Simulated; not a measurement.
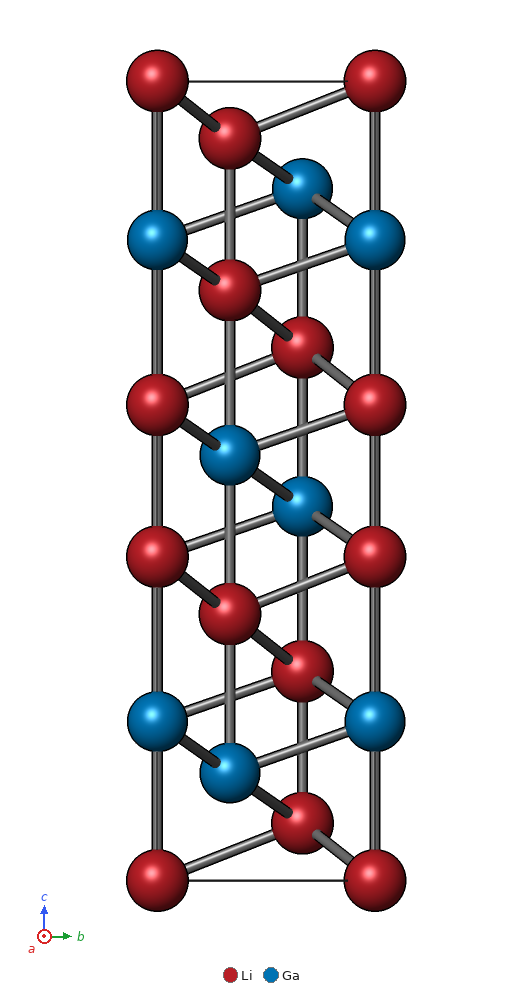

An orthographic ball-and-stick view of the structure, along the a axis. Lines trace the edges of the conventional unit cell.

Unit-cell dimensions: a = 4.41 Å, b = 4.41 Å, c = 14.03 Å, α = 90.00°, β = 90.00°, γ = 120.00°.

Bonding distances used: Ga–Ga up to 2.98 Å, Ga–Li up to 3.02 Å, Li–Li up to 2.99 Å (cut-off distances).

The composition is Li3Ga2.

**Identify the Bravais lattice.**

Rhombohedral (trigonal R) lattice; the crystal system is trigonal.

**Describe the connectivity.**

The bonds build a three-dimensional framework.

Provenance: a structure as deposited in the Crystallography Open Database. Earlier steps of the study may have refined or changed the cell and positions. It was run through an electronic-structure code as a DFT input.

Time and hardware: the PBE+D3(BJ)+ATM single point behind this (5 atoms in its input) took 1.9 s of wall time on one thread (processor not recorded). The program was a development build.
